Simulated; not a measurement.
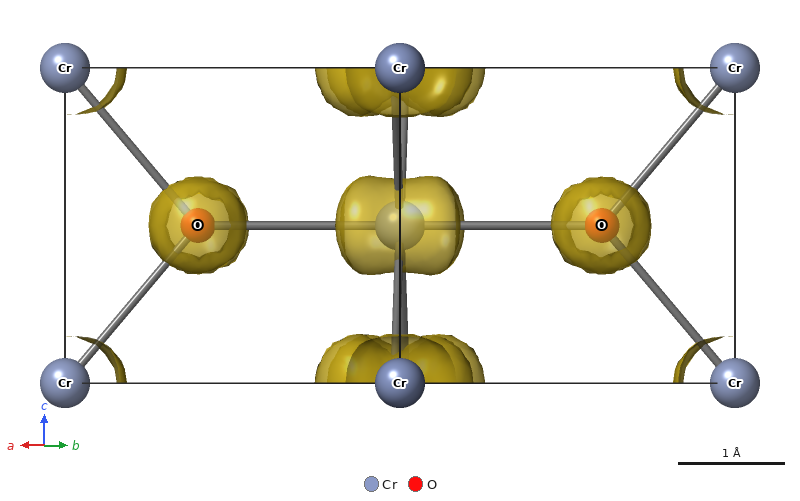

CrO2. Density of the Kohn–Sham states from −0.25 to +0.25 eV about the Fermi level (the states at the Fermi level), scaled to one electron a cell: yellow surface at 0.06 1/Å³, in the conventional cell seen along [110].

Space group Pnnm; the calculation finds a residual pressure of about −2 GPa at this fixed cell; spin-polarised. Net moment 4.0 μB in the 6-atom cell of the calculation; not all magnetic orders were tried. Effective Hubbard U: 3.7 eV on Cr d. The cell comes from a database of computed structures, not from a measurement.

All numbers below come from DFT PBE+U, scalar-relativistic, plane waves, PAW.

The plotted fields are those of the smooth pseudo-waves, so they aren't physical inside the PAW spheres.

```
Cr O
1.0
     4.44805    0.00000    0.00000
     0.00000    4.52924    0.00000
     0.00000    0.00000    2.98596
Cr O
2 4
Direct
  0.50000 0.50000 0.50000
  0.00000 0.00000 0.00000
  0.79297 0.18982 0.50000
  0.20703 0.81018 0.50000
  0.70703 0.68982 0.00000
  0.29297 0.31018 0.00000
```

Question: Describe these states.

Answer: Projected on a minimal set of atomic orbitals (Löwdin), they are O 2p (70 %) and Cr 3d (25 %).
- In space (atomic cells sized by Bader volumes) the density divides as O about 70 % and Cr about 30 %.
- It nearly vanishes midway along the shortest Cr–O contact.
- It nearly vanishes midway along the shortest Cr–Cr contact.
- Its net spin polarisation is +100 % (up less down).

Time and hardware: of two timed runs behind this (inputs of 6 atoms), the shorter took 17 s of wall time and the longer 52 s, on 2 threads of Arm Neoverse V1. Launch command: `dft run input.yaml --threads 2 --pin off --max-ram 4096MiB --backend cpu --events-out ev --progress --plain --runs-dir out`. The hosts were shared, so the times are rough. The program was a development build.
